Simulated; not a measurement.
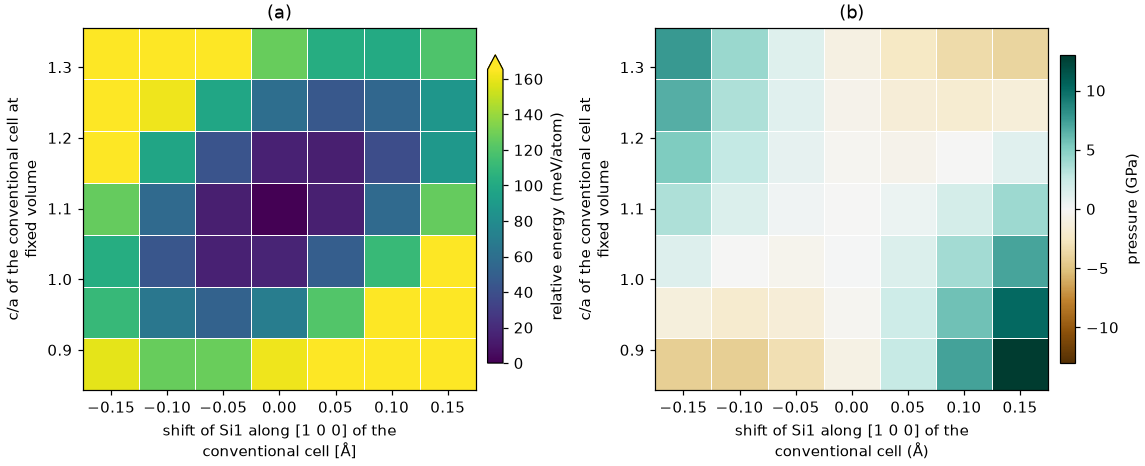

SiO2 (P3_121, No. 152; 9 atoms in the cell). The energy is mapped over a free internal coordinate and the cell. The first coordinate is: shift of Si1 along [1 0 0] of the conventional cell, Cartesian (1 0 0), its symmetry partners moved as symmetry demands (measured in the relaxed cell); the second: c/a of the conventional cell at fixed volume. Nothing is relaxed (all other coordinates fixed). The grid has 7 × 7 points. Points are written as (first, second). Energies are in meV/atom, from the lowest grid point. Method: DFT PBEsol, scalar-relativistic, plane waves, PAW. Settings: cutoff 520 eV, k-mesh 6×6×4 in the order of the run's cell vectors, gaussian smearing 0.05 eV, no spin polarisation.

Panel (a) is the energy and panel (b) the computed pressure on the same grid.

In the figure: one coloured cell a grid point, one colour for all values above the top of the scale.

How does the pressure vary over the map, and what is it at the lowest grid point?

It runs from −4.4 GPa at (−0.15 Å, 0.879) to 13.0 GPa at (0.15 Å, 0.879). At the lowest grid point, (0.00 Å, 1.099), it is 0.0 GPa.

| second ↓, first → | −0.15 | −0.10 | −0.05 | 0.00 | 0.05 | 0.10 | 0.15 |
| --- | --- | --- | --- | --- | --- | --- | --- |
| 1.319 | 7.7 | 4.2 | 1.3 | −0.9 | −2.5 | −3.5 | −3.9 |
| 1.246 | 6.6 | 3.6 | 1.2 | −0.6 | −1.6 | −1.9 | −1.5 |
| 1.173 | 5.3 | 2.7 | 0.8 | −0.2 | −0.5 | 0.0 | 1.2 |
| 1.099 | 3.5 | 1.5 | 0.3 | 0.0 | 0.5 | 1.9 | 4.1 |
| 1.026 | 1.4 | 0.0 | −0.5 | 0.0 | 1.5 | 3.9 | 7.2 |
| 0.953 | −1.2 | −1.9 | −1.6 | −0.2 | 2.2 | 5.7 | 10.2 |
| 0.879 | −4.4 | −4.3 | −3.2 | −0.9 | 2.6 | 7.2 | 13.0 |

PAW datasets: the set soft_1.

The run behind this (9 atoms in its input) took 9.5 min of wall time on 2 threads of Arm Neoverse N1. The command was `dft run input.yaml --threads 2 --pin off --max-ram 4096MiB --backend cpu --events-out ev --progress --plain --runs-dir out`. The host was shared, and the program was a development build.
